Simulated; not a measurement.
ZrN: several calculations on one system

### Vibrations

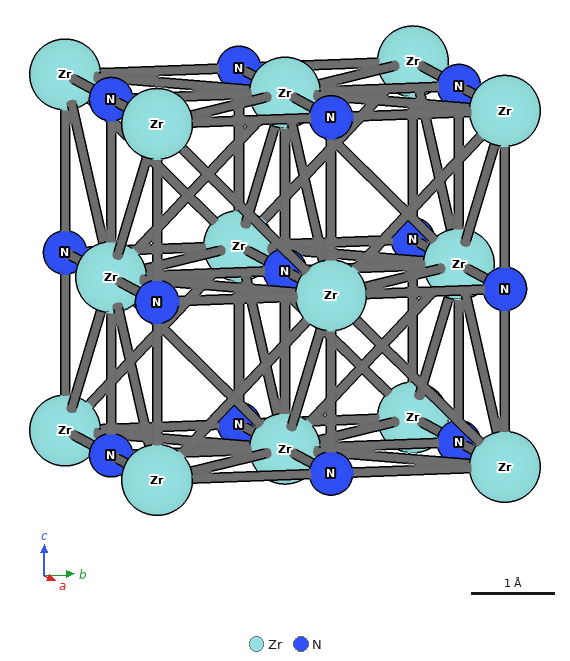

Phonons of a crystal of ZrN relaxed at 40 GPa, at the zone centre. Style: ball-and-stick. Shown: the conventional cell (4 times the calculation's cell), slightly off an axis. Lengths and directions refer to the drawn axes.

Level of theory: DFT PBEsol, scalar-relativistic, plane waves, PAW.

Input
```yaml
crystal:
  lattice:
    - [0.0, 2.1900335865, 2.1900335865]
    - [2.1900335865, 0.0, 2.1900335865]
    - [2.1900335865, 2.1900335865, 0.0]
  atoms:
    - { symbol: Zr, position: [0.0, 0.0, 0.0] }
    - { symbol: "N", position: [0.5, 0.5, 0.5] }
basis:
  ecutwfc: 420
kpoints:
  mp_grid: { grid: [16, 16, 16] }
hamiltonian:
  xc: pbesol
scf:
  occupations: { method: fermi_dirac, width: 0.15 }
output:
  eigenvalues: true
phonons:
  method: dfpt
  eigenvectors: true
```

Launched with:
```bash
dft run input.yaml --threads 1 --pin off --max-ram 3072MiB --backend cpu --events-out ev --progress --plain --runs-dir out
```

The frequencies depend somewhat on the k-mesh and the smearing.

> Give the spectrum at this point.

The calculation's cell holds 2 atoms, so there are 3 optical modes, in 1 level. The optical modes span T₁u. No level is unstable.

| level | symmetry | frequency (cm⁻¹) | activity |
| --- | --- | --- | --- |
| 1 | T₁u | 614 | infrared-active |

In this calculation the crystal has no gap, so free carriers would screen its infrared response.

The displacement patterns (one member of each degenerate set):

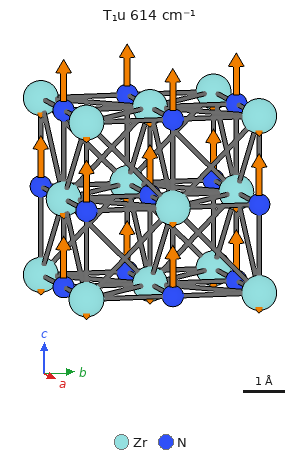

### One mode

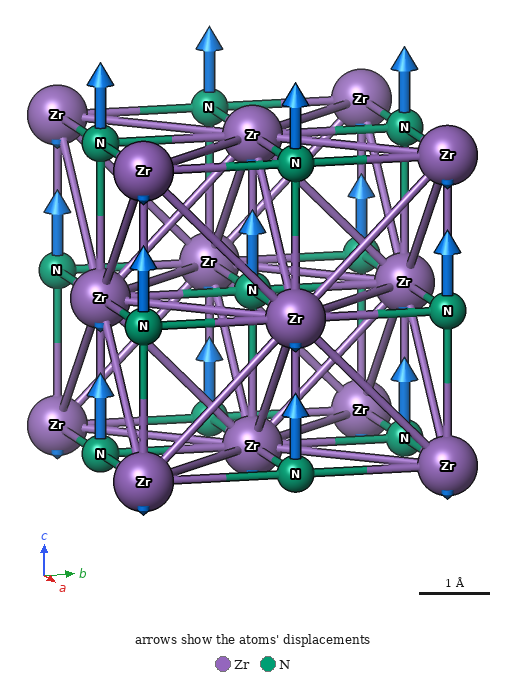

One vibrational mode of a crystal of ZrN relaxed at 2 GPa at the zone centre. The blue arrows are the displacements of the atoms (eigenvector over the root of the mass), of arbitrary overall length and sign. Style: ball-and-stick. Shown: the conventional cell (4 times the calculation's cell), slightly off an axis. Lengths and directions refer to the drawn axes.

Theory: DFT PBEsol, scalar-relativistic, plane waves, PAW. Settings: plane-wave cutoff 420 eV; k-point mesh 16 × 16 × 16; occupations fermi dirac; smearing width 0.15 eV; target pressure 2 GPa; no spin polarisation.

The frequencies depend somewhat on the k-mesh and the smearing.

**Give the symmetry, activity and frequency of this mode.**

This is the T₁u mode (triply degenerate; one member of the set is drawn) at 506 cm⁻¹, the only optical level, infrared-active by symmetry. The N sublattice moves against the Zr sublattice, along c; it stretches short N–Zr bonds (2.27 Å); the kinetic energy is shared as N 87 %, Zr 13 %. In this calculation the crystal has no gap, so free carriers would screen its infrared response.

### One mode

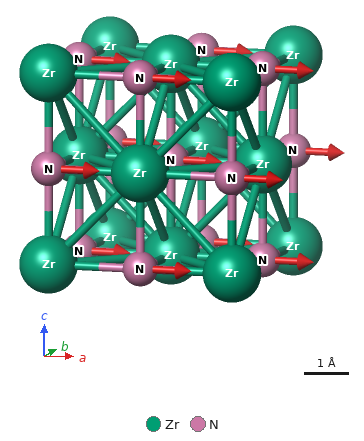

One vibrational mode of crystalline ZrN relaxed at 20 GPa at the zone centre. The red arrows are the displacements of the atoms (eigenvector over the root of the mass), of arbitrary overall length and sign. The picture is a ball-and-stick view of the conventional cell (4 times the calculation's cell), seen slightly off an axis. Lengths and directions refer to the drawn axes.

Method: DFT PBEsol, scalar-relativistic, plane waves, PAW. Set-up: plane-wave cutoff 420 eV; k-point mesh 16 × 16 × 16; occupations fermi dirac; smearing width 0.15 eV; target pressure 20 GPa; no spin polarisation.

The frequencies depend somewhat on the k-mesh and the smearing.

**What mode is this, and where does it lie in the spectrum?**

This is the T₁u mode (triply degenerate; one member of the set is drawn) at 563 cm⁻¹, the only optical level, infrared-active by symmetry. The N sublattice moves against the Zr sublattice, along a; it stretches short N–Zr bonds (2.23 Å); the kinetic energy is shared as N 87 %, Zr 13 %. In this calculation the crystal has no gap, so free carriers would screen its infrared response.

Timing: 3 timed runs behind this (PBEsol phonon) took 27 to 33 s of wall time each, on one thread of Arm Neoverse V1 or Arm Neoverse V2. The hosts were shared, and the program was a development build.
